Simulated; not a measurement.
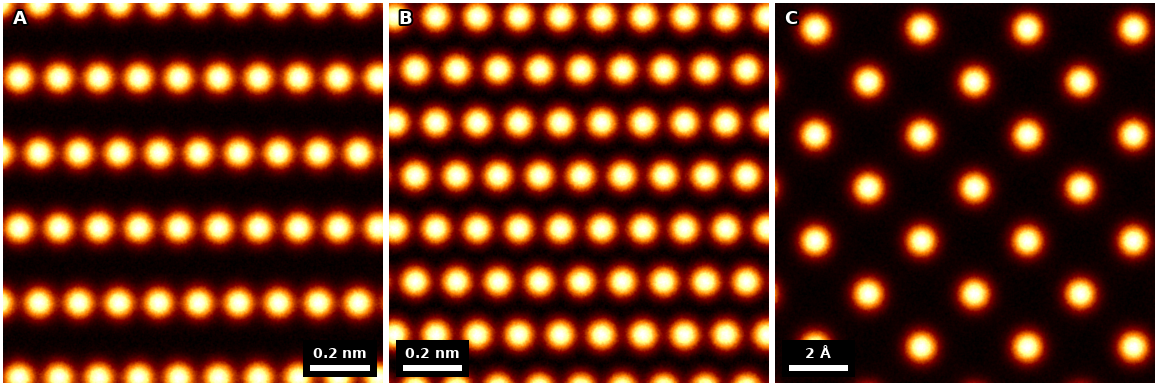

Three views of Ge (I4_1/amd, No. 141) along different zone axes. The image is simulated as a sum over atoms of Z^1.7, blurred by a 0.75 Å probe (no channelling). The probe carries 15 % of its weight in a tail 2.5 times as wide. The display is stretched by a gamma of 0.8; percentages refer to the linear signal. Shot noise was added. Atomic positions: coordinates from a relaxation with the program, DFT r2SCAN, scalar-relativistic, plane waves, PAW.

```cif
data_structure
_symmetry_space_group_name_H-M 'I4_1/amd:1'
_symmetry_Int_Tables_number 141
_cell_length_a 5.1325
_cell_length_b 5.1325
_cell_length_c 2.8337
_cell_angle_alpha 90.000
_cell_angle_beta 90.000
_cell_angle_gamma 90.000
_cell_volume 74.65
loop_
_atom_site_label
_atom_site_type_symbol
_atom_site_symmetry_multiplicity
_atom_site_Wyckoff_symbol
_atom_site_fract_x
_atom_site_fract_y
_atom_site_fract_z
_atom_site_occupancy
Ge1 Ge 4 a 0.00000 0.00000 0.00000 1
```

Question: Match the panels to the zone axes [001], [110] and [201].

Answer: A is [201]: projected cell 1.37 × 2.66 Å, 105°, plane group c2mm. B is [110]: projected cell 1.42 × 1.95 Å, 111°, plane group c2mm. C is [001]: projected cell 2.57 × 2.57 Å, 90°, plane group p4mm.

Run time: the r2SCAN cell relaxation behind this (2 atoms in its input) needed 7.5 min on one thread (processor not recorded). The program was a development build.
